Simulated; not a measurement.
Consider AlCu₃.

Input file:

```
crystal:
  lattice:
    - [3.589025834, 0.0, 0.0]
    - [0.0, 3.589025834, 0.0]
    - [0.0, 0.0, 3.589025834]
  atoms:
    - { symbol: Al, position: [0.0278576497, 0.0, 0.0] }
    - { symbol: Cu, position: [0.5144256225, 0.5, 0.0] }
    - { symbol: Cu, position: [0.5144256225, 0.0, 0.5] }
    - { symbol: Cu, position: [-0.0406795623, 0.5, 0.5] }
basis:
  ecutwfc: 520.0
kpoints:
  mp_grid: { grid: [12, 12, 12] }
hamiltonian:
  xc: lda
  pseudopotentials: { kind: paw, paw: { folder: soft_1 } }
scf:
  occupations: { method: gaussian, width: 0.15 }
output:
  forces: true
  stress: true
  eigenvalues: true
  write_density: true
  write_potential: true
  elf: true
  volumetric_format: npy
```

Command:

```sh
dft run input.yaml --threads 2 --pin off --max-ram 4096MiB --backend cpu --events-out ev --progress --plain --runs-dir out
```

Below, planes, directions and counts refer to the conventional cell (a = 3.59 Å, b = 3.59 Å, c = 3.59 Å, α = 90.00°, β = 90.00°, γ = 90.00°).

Space group P4mm; a point of a scan over the structure, not its minimum; a cell that goes back to a database of computed crystals (as listed there, or changed since), not necessarily the ambient phase; not relaxed (largest force 1.5 eV/Å); computed without spin polarisation; PAW files of the earlier set (soft_1).

Level of theory: DFT LDA, scalar-relativistic, plane waves, PAW.

> What can the converged electron localisation function tell about the bonding?

Cu–Cu (2.40 Å): the ELF is about 0.25 at the midpoint (no localised pair shows between them).
Al–Cu (2.50 Å): the ELF is about 0.40 at the midpoint.
Cu–Cu (2.54 Å): the ELF is about 0.25 at the midpoint; no shared electron pair shows on this line.
Al–Cu (2.55 Å): the ELF is about 0.40 at the midpoint.

> Does the calculation give a band gap?

It is gapless in this calculation (a metal or semimetal).

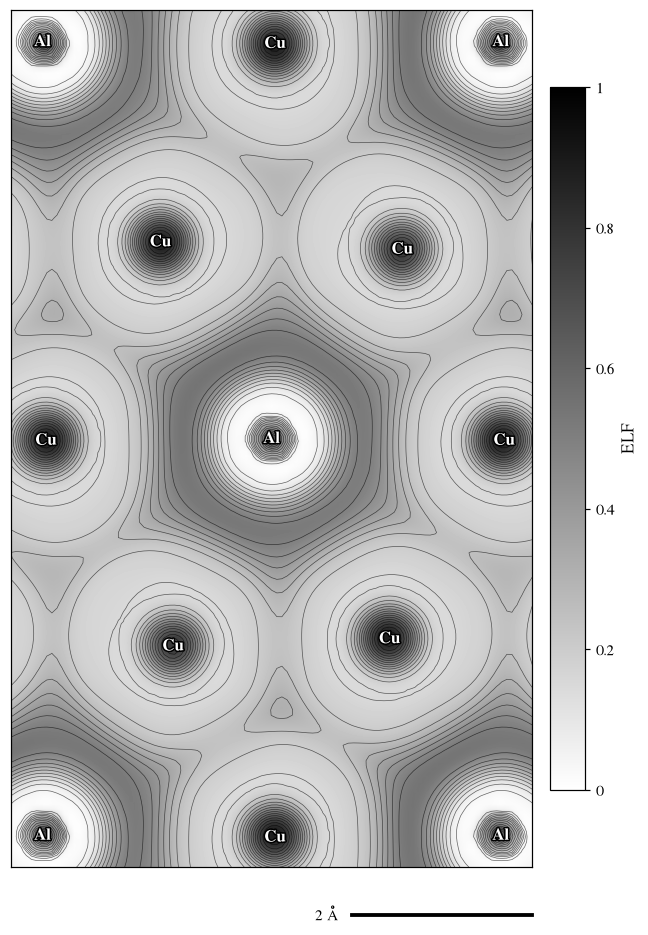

Computed electron localisation function on the (111) plane of the conventional cell. 

Core electrons are frozen (PAW), and the valence fields are smoothed inside the atomic spheres.

Time and hardware: the LDA single point behind this (4 atoms in its input) took 35 s (wall time) on 2 threads of Arm Neoverse V1, with a peak memory of 0.55 GiB. The host was shared, and the program was a development build.
